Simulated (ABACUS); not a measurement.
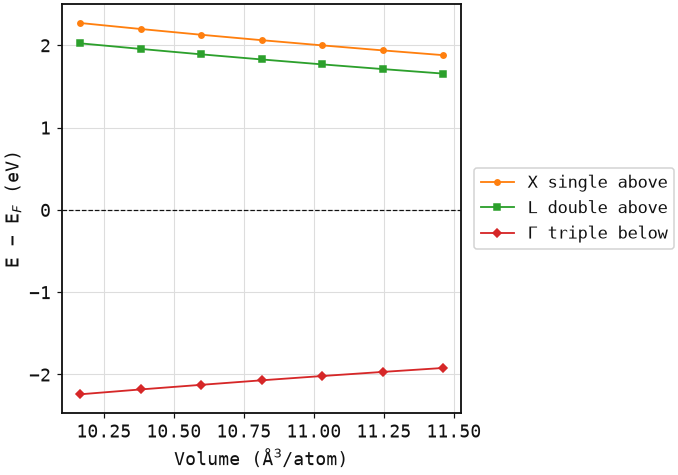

Levels at named k points against volume, from the Fermi level of each run. Each is named by its point, its degeneracy (spin aside) and its side of the Fermi level at the middle volume, where it is the nearest level on that side.

System: rocksalt TaN, space group Fm-3m, 2 atoms in the primitive cell. The cell is scaled at fixed shape and fractional positions; at the middle volume, cubic a = 4.423 Å. Computed with ABACUS: PBE, PseudoDojo NC SR 0.4.1 PBE standard, no spin polarisation, no spin-orbit coupling, 10×10×10 k mesh, 1143 eV cutoff, Fermi-Dirac smearing of 0.05 eV.

**How does each level move against the Fermi level from 10.16 Å³/atom to 11.46 Å³/atom?**

X single above goes from +2.27 to +1.88 eV, L double above goes from +2.02 to +1.66 eV and Γ triple below goes from −2.24 to −1.92 eV.

| volume | X single above (eV) | L double above (eV) | Γ triple below (eV) |
| --- | --- | --- | --- |
| 10.16 Å³/atom | 2.27 | 2.02 | −2.24 |
| 10.38 Å³/atom | 2.20 | 1.96 | −2.18 |
| 10.60 Å³/atom | 2.13 | 1.89 | −2.13 |
| 10.81 Å³/atom | 2.06 | 1.83 | −2.07 |
| 11.03 Å³/atom | 2.00 | 1.77 | −2.02 |
| 11.25 Å³/atom | 1.94 | 1.71 | −1.97 |
| 11.46 Å³/atom | 1.88 | 1.66 | −1.92 |

Spin-orbit coupling is left out, which matters for Ta. The usual form of TaN is the ε phase (P-62m). The Fermi level is that of this mesh and smearing. The pressure runs from 21 to −18 GPa along the series.

Cost: 7 timed runs behind this (PBE equation of state; inputs of 2 atoms) took 5.7 to 6.1 s of wall time each (median 5.9 s), on 4 MPI ranks of Intel Xeon Platinum 8488C (Sapphire Rapids). Launch command: `OMP_NUM_THREADS=1 mpirun -np 4 abacus > log`. The hosts were shared with other jobs, which can slow a run.
